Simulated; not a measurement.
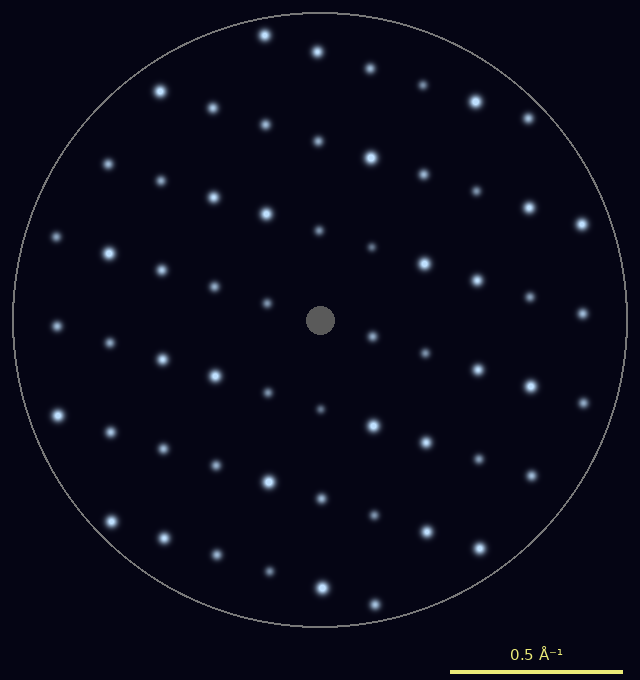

Simulated LEED pattern at 180 eV and normal incidence, from the upper face of a slab model. Spot positions follow from the surface net; brightness is a rough single-scattering estimate from the outer layers, good only for telling present from absent.

Find the real-space surface cell from the pattern.

Answer. The spots form a centred rectangular reciprocal net with shortest vectors 0.161 and 0.260 Å⁻¹ at 72.0°. The primitive real-space mesh has edges 4.04 and 6.54 Å at 72.0° (or its supplement) and area 25.1 Å².

The slab has composition Te2Pt (12 atoms a cell, 9.2 Å thick). Structure: coordinates from a relaxation in a fixed cell with DFT PBEsol, scalar-relativistic, plane waves, PAW.

The PBEsol relaxation behind this (12 atoms in its input) took 19 min of wall time on one thread (processor not recorded). The program was a development build.
